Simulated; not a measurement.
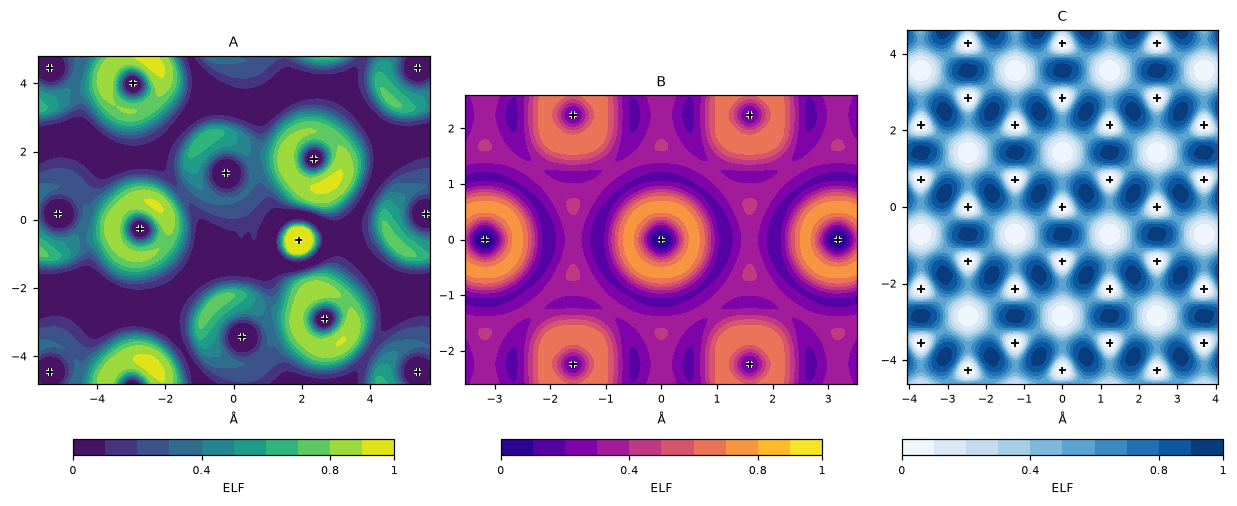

The electron localisation function of 3 systems, each on a plane through atoms (crosses mark nuclei in the plane).

Level of theory: DFT PBE, scalar-relativistic, plane waves, PAW.

System 1: TaRu, the (011) plane of the conventional cell. Space group Pm-3m; computed without spin polarisation.

```xyz
2
Lattice="3.1737 0.0000 0.0000 0.0000 2.2441 2.2441 0.0000 -2.2441 2.2441" Properties=species:S:1:pos:R:3 pbc="T T T"
Ta    1.5868    0.0000    2.2441
Ru    0.0000    0.0000    0.0000
```

System 2: C, the (001) plane of the conventional cell. Space group Fmmm.

```
C
1.0
     2.46648    0.00000    0.00000
     0.00000    4.27206    0.00000
     0.00000    0.00000    8.60522
C
8
Direct
  0.00000 0.16667 0.00000
  0.50000 0.66667 0.00000
  0.50000 0.16667 0.50000
  0.00000 0.66667 0.50000
  0.50000 0.33333 0.00000
  0.00000 0.83333 0.00000
  0.00000 0.33333 0.50000
  0.50000 0.83333 0.50000
```

System 3: LiGe16S16 (cell with a defect), the (11̄0) plane of the calculation cell. The program warned that a starting moment wasn't kept; spin-polarised, but the moments vanished.

```
CELL_PARAMETERS angstrom
0.00000 7.32964 -4.45824
0.00000 -7.32964 -4.45824
-10.78541 0.00000 0.00000
ATOMIC_POSITIONS crystal
Ge 0.12058 0.50331 0.12490
Ge 0.36639 0.24136 0.10473
Ge 0.88455 0.75942 0.12785
Ge 0.62839 0.99545 0.12490
Ge 0.11624 0.24056 0.86817
Ge 0.36554 0.99095 0.86813
Ge 0.82922 0.42959 0.94280
Ge 0.55455 0.70416 0.94277
Ge 0.01185 0.13482 0.36628
Ge 0.25982 0.88676 0.36624
Ge 0.80317 0.42278 0.42606
Ge 0.54791 0.67819 0.42608
Ge 0.25642 0.62452 0.62354
Ge 0.48226 0.35711 0.62795
Ge 0.02011 0.89503 0.58389
Ge 0.74983 0.13162 0.62360
S 0.08397 0.44842 0.34882
S 0.31469 0.18966 0.33176
S 0.83753 0.71241 0.35099
S 0.57345 0.95892 0.34880
S 0.17836 0.31041 0.64378
S 0.43561 0.05324 0.64376
S 0.95191 0.58052 0.62397
S 0.70576 0.82693 0.62390
S 0.42557 0.55242 0.13534
S 0.67757 0.30056 0.13525
S 0.19280 0.81569 0.14301
S 0.94076 0.06768 0.14303
S 0.80044 0.15832 0.85102
S 0.06692 0.94187 0.82337
S 0.54002 0.41480 0.85171
S 0.28348 0.67543 0.85098
Li 0.79875 0.67353 0.78112
```

Match each panel to its system.

Answer. Panel A is system 3, LiGe16S16: the plane holds Ge, S and Li. Ge–S (2.44 Å): the ELF peaks at about 0.85 in the valence shell of S, 0.8 Å from its nucleus, and is about 0.65 at the midpoint. Panel B is system 1, TaRu: the plane holds Ta and Ru. Ta–Ru (2.75 Å): the ELF is about 0.30 at the midpoint: no shared electron pair shows on this line. Panel C is system 2, C: the plane holds C. C–C (1.42 Å): the ELF peaks at about 0.95 between the atoms (a covalent bond).

Wall-clock times: PBE single point (2 atoms), 7.1 s on 2 threads of Arm Neoverse V1; PBE cell relaxation (2 atoms), 3.3 min on one thread of Intel Xeon Platinum 8259CL (Skylake/Cascade Lake); PBE relaxation (33 atoms), 10 min on 4 threads of Intel Xeon Platinum 8259CL (Skylake/Cascade Lake). Launch command of the longest: `dft run input.yaml --threads 4 --pin off --max-ram 10240MiB --backend cpu --events-out ev --progress --plain --runs-dir out`. This isn't a like-for-like benchmark. The hosts were shared, and the program was a development build.
